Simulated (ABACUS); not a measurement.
# Electronic-structure run of C (part 2 of 2)

C (P6₃/mmc, 4 atoms in the cell); Kohn-Sham DFT of a periodic cell, PBE, PseudoDojo NC SR 0.5 PBE standard, no spin polarisation (ABACUS 3.10.1); cutoff 1360.57 eV, 11×11×6 k-mesh, fermi-dirac of 0.05 eV. The structure derives from an entry of the Crystallography Open Database.

Geometry of the input (Å; fractional positions):
```
2.5221  0.0000  0.0000
-1.2611  2.1842  0.0000
0.0000  0.0000  4.1186
C  0.6667  0.3333  0.9375
C  0.3333  0.6667  0.4375
C  0.6667  0.3333  0.5625
C  0.3333  0.6667  0.0625
```

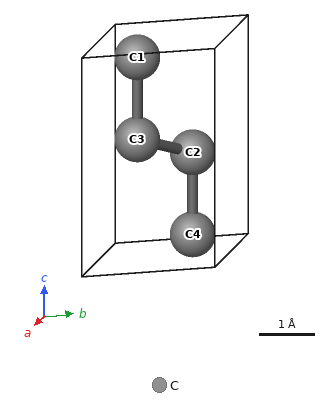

*The structure (ball-and-stick view of the cell of the calculation, seen slightly off an axis; atoms are numbered from 1 in the order of the input).*

What the program printed, continued:
```
----------------------------------------------------------
 E_KohnSham     -48.1370136588       -654.9376704641
 E_Harris       -47.9258652534       -652.0648490259
 E_Fermi        1.1668796449         15.8762120504
----------------------------------------------------------

 LCAO ALGORITHM --------------- ION=   1  ELEC=   3--------------------------------

 Density error is 0.00539931739318
----------------------------------------------------------
     Energy           Rydberg                 eV
----------------------------------------------------------
 E_KohnSham     -48.1376053769       -654.9457212006
 E_Harris       -48.1261402137       -654.7897296528
 E_Fermi        1.1827700903         16.0924126517
----------------------------------------------------------

 LCAO ALGORITHM --------------- ION=   1  ELEC=   4--------------------------------

 Density error is 0.000322038731631
----------------------------------------------------------
     Energy           Rydberg                 eV
----------------------------------------------------------
 E_KohnSham     -48.1376111473       -654.9457997113
 E_Harris       -48.1370107924       -654.9376314643
 E_Fermi        1.1846733321         16.1183075849
----------------------------------------------------------

 LCAO ALGORITHM --------------- ION=   1  ELEC=   5--------------------------------

 Density error is 3.64698696863e-05
----------------------------------------------------------
     Energy           Rydberg                 eV
----------------------------------------------------------
 E_KohnSham     -48.1376112356       -654.9458009130
 E_Harris       -48.1373401775       -654.9421129784
 E_Fermi        1.1848884863         16.1212349085
----------------------------------------------------------

 LCAO ALGORITHM --------------- ION=   1  ELEC=   6--------------------------------

 Density error is 6.43120391382e-06
----------------------------------------------------------
     Energy           Rydberg                 eV
----------------------------------------------------------
 E_KohnSham     -48.1376112376       -654.9458009403
 E_Harris       -48.1376563200       -654.9464143172
 E_Fermi        1.1849197148         16.1216597942
----------------------------------------------------------

 LCAO ALGORITHM --------------- ION=   1  ELEC=   7--------------------------------

 Density error is 4.70251148994e-07
----------------------------------------------------------
     Energy           Rydberg                 eV
----------------------------------------------------------
 E_KohnSham     -48.1376112377       -654.9458009409
 E_Harris       -48.1376147639       -654.9458489181
 E_Fermi        1.1849163897         16.1216145534
----------------------------------------------------------

 LCAO ALGORITHM --------------- ION=   1  ELEC=   8--------------------------------

 Density error is 1.90298844572e-07
----------------------------------------------------------
     Energy           Rydberg                 eV
----------------------------------------------------------
 E_KohnSham     -48.1376112377       -654.9458009409
 E_Harris       -48.1376097563       -654.9457807863
 E_Fermi        1.1849158641         16.1216074018
----------------------------------------------------------

 LCAO ALGORITHM --------------- ION=   1  ELEC=   9--------------------------------

 Density error is 5.64580212239e-09
----------------------------------------------------------
     Energy           Rydberg                 eV
----------------------------------------------------------
 E_KohnSham     -48.1376112377       -654.9458009409
 E_KS(sigma->0) -48.1376112377       -654.9458009409
 E_Harris       -48.1376112079       -654.9458005358
 E_band         5.1437512554         69.9843261677
 E_one_elec     16.3708853201        222.7373216576
 E_Hartree      3.9258378025         53.4137635376
 E_xc           -17.3608377216       -236.2063150670
 E_Ewald        -51.0734966386       -694.8905710691
 E_entropy(-TS) -0.0000000000        -0.0000000000
 E_descf        0.0000000000         0.0000000000
 E_exx          0.0000000000         0.0000000000
 E_Fermi        1.1849160223         16.1216095542
----------------------------------------------------------

 charge density convergence is achieved
 final etot is -654.94580094 eV
 EFERMI = 16.121609554 eV

 STATE ENERGY(eV) AND OCCUPATIONS    NSPIN == 1
 1/64 kpoint (Cartesian) = 0.0000 0.0000 0.0000 (648 pws)
       1       -8.11523     0.00275482
       2       -2.31123     0.00275482
       3     -0.0670598     0.00275482
       4        10.3578     0.00275482
       5        10.3578     0.00275482
       6        13.1935     0.00275482
       7        13.6432     0.00275482
       8        13.6432     0.00275482
       9        18.4486    1.69172e-23
      10        18.4486    1.69172e-23
      11        19.5206    8.25845e-33
      12        21.3415    1.26145e-48
      13        23.2267    5.32350e-65
      14        23.2267    5.32350e-65
      15        27.6627        0.00000
      16        31.3077        0.00000
      17        31.6778        0.00000
      18        33.8667        0.00000

 2/64 kpoint (Cartesian) = -0.036045 0.020811 0.0000 (657 pws)
       1       -7.93307      0.0165289
       2       -2.12932      0.0165289
       3       0.119053      0.0165289
       4        9.36097      0.0165289
       5        9.95038      0.0165289
       6        12.8075      0.0165289
       7        12.8619      0.0165289
       8        13.2815      0.0165289
       9        18.5853    6.58656e-24
      10        18.9834    2.29846e-27
      11        19.8718    4.41144e-35
      12        21.9900    1.76203e-53
      13        23.4024    9.51469e-66
      14        23.8628    9.52356e-70
      15        27.8938        0.00000
      16        30.7113        0.00000
      17        31.4308        0.00000
      18        32.5215        0.00000

 3/64 kpoint (Cartesian) = -0.072090 0.041621 0.0000 (655 pws)
       1       -7.34066      0.0165289
       2       -1.58569      0.0165289
       3       0.658735      0.0165289
       4        7.10859      0.0165289
       5        9.05567      0.0165289
       6        10.8919      0.0165289
       7        11.9749      0.0165289
       8        12.4660      0.0165289
       9        18.5809    7.20018e-24
      10        20.1323    2.40953e-37
      11        20.5421    6.63706e-41
      12        23.3746    1.65681e-65
      13        23.7523    8.69333e-69
      14        25.4433    1.78295e-83
      15        28.6167        0.00000
      16        28.6214        0.00000
      17        30.7432        0.00000
      18        32.1034        0.00000

 4/64 kpoint (Cartesian) = -0.10813 0.062432 0.0000 (659 pws)
       1       -6.35064      0.0165289
       2      -0.687983      0.0165289
       3        1.44208      0.0165289
       4        4.57871      0.0165289
       5        8.13855      0.0165289
       6        8.61604      0.0165289
       7        10.6777      0.0165289
       8        11.6099      0.0165289
       9        18.3796    4.03316e-22
      10        21.1473    3.67650e-46
      11        21.2218    8.28748e-47
      12        23.5479    5.18237e-67
      13        24.0741    1.39340e-71
      14        27.3731        0.00000
      15        28.5525        0.00000
      16        29.2297        0.00000
      17        30.2657        0.00000
      18        32.0034        0.00000

 5/64 kpoint (Cartesian) = -0.14418 0.083242 0.0000 (665 pws)
       1       -4.99718      0.0165289
       2       0.542634      0.0165289
       3        1.27931      0.0165289
       4        3.30176      0.0165289
       5        6.34269      0.0165289
       6        7.44478      0.0165289
       7        9.16674      0.0165289
       8        10.9533      0.0165289
       9        18.1346    5.41705e-20
      10        21.6814    8.43492e-51
      11        21.8038    7.29801e-52
      12        22.5828    1.24938e-58
      13        24.4446    8.43415e-75
      14        28.2097        0.00000
      15        29.0916        0.00000
      16        30.4907        0.00000
      17        31.3945        0.00000
      18        32.4065        0.00000

 6/64 kpoint (Cartesian) = -0.18022 0.10405 0.0000 (664 pws)
       1       -3.44017      0.0165289
       2      -0.647232      0.0165289
       3        1.99997      0.0165289
       4        4.09723      0.0165289
       5        4.33293      0.0165289
       6        7.07866      0.0165289
       7        7.87279      0.0165289
       8        10.6044      0.0165289
       9        17.9708    1.43472e-18
      10        21.8550    2.62132e-52
      11        21.9661    2.84391e-53
      12        22.1391    8.93555e-55
      13        24.9248    5.68261e-79
      14        27.1958        0.00000
      15        30.1033        0.00000
      16        32.3258        0.00000
      17        32.3900        0.00000
      18        33.1713        0.00000

[... levels at 58 further k points ...]

 correction force for each atom along direction 1 is 9.61037e-15
 correction force for each atom along direction 2 is 2.77903e-14
 correction force for each atom along direction 3 is 3.58012e-14
------------------------------------------------------------------------------------------
 TOTAL-FORCE (eV/Angstrom)
------------------------------------------------------------------------------------------
                        C1         0.0000000000         0.0000000000        -0.0348708699
                        C2         0.0000000000         0.0000000000        -0.0348708699
                        C3         0.0000000000         0.0000000000         0.0348708699
                        C4         0.0000000000         0.0000000000         0.0348708699
------------------------------------------------------------------------------------------

----------------------------------------------------------------
 TOTAL-STRESS (KBAR)
----------------------------------------------------------------
       -41.8849444877         0.0000000000         0.0000000000
         0.0000000000       -41.8849444871         0.0000000000
         0.0000000000         0.0000000000       207.0525111534
----------------------------------------------------------------
 TOTAL-PRESSURE: 41.094207 KBAR

 --------------------------------------------
 !FINAL_ETOT_IS -654.9458009409396482 eV
 --------------------------------------------
```

Standard output:
```
ABACUS v3.10.1

               Atomic-orbital Based Ab-initio Computation at UStc

 UNIFORM GRID DIM        : 32 * 32 * 50
 UNIFORM GRID DIM(BIG)   : 8 * 8 * 10
 ---------------------------------------------------------
 Self-consistent calculations for electrons
 ---------------------------------------------------------
 SPIN    KPOINTS         PROCESSORS  THREADS     NBASE
 1       64              4           4           116
 ---------------------------------------------------------
 Use Systematically Improvable Atomic bases
 ---------------------------------------------------------
 ELEMENT ORBITALS        NBASE       NATOM       XC
 C       3s3p2d1f-6au    29          4
 ---------------------------------------------------------
 Initial plane wave basis and FFT box
 ---------------------------------------------------------
 -------------------------------------------
 SELF-CONSISTENT :
 -------------------------------------------
 START CHARGE      : atomic
 ITER       ETOT/eV          EDIFF/eV         DRHO
 GE1     -6.54780528e+02   0.00000000e+00   1.5337e-01
 GE2     -6.54937670e+02  -1.57142072e-01   3.3973e-02
 GE3     -6.54945721e+02  -8.05073652e-03   5.3993e-03
 GE4     -6.54945800e+02  -7.85106735e-05   3.2204e-04
 GE5     -6.54945801e+02  -1.20168986e-06   3.6470e-05
 GE6     -6.54945801e+02  -2.73514793e-08   6.4312e-06
 GE7     -6.54945801e+02  -5.84879508e-10   4.7025e-07
 GE8     -6.54945801e+02  -5.89713223e-12   1.9030e-07
 GE9     -6.54945801e+02  -1.93348598e-13   5.6458e-09
----------------------------------------------------------------
 TOTAL-STRESS (KBAR)
----------------------------------------------------------------
       -41.8849444877         0.0000000000         0.0000000000
         0.0000000000       -41.8849444871         0.0000000000
         0.0000000000         0.0000000000       207.0525111534
----------------------------------------------------------------
 TOTAL-PRESSURE: 41.094207 KBAR
```

Summary:

```json
{"quantity": "outcome", "value": "converged"}
{"quantity": "space group (tolerance 0.01 Å)", "value": "P6₃/mmc (194)"}
{"quantity": "electrons treated", "value": "16"}
{"quantity": "free energy", "value": "−654.9458 eV"}
{"quantity": "Fermi energy of the self-consistent step", "value": "16.122 eV"}
{"quantity": "gap on the k-point mesh", "value": "3.64 eV"}
{"quantity": "pressure", "value": "4.11 GPa"}
{"quantity": "largest force (length of the vector)", "value": "0.035 eV/Å"}
```

Points of doubt noted for this run: home made orbitals.

Hardware: 4 MPI ranks of Intel Xeon Platinum 8259CL (Skylake/Cascade Lake). The host was shared with other jobs.
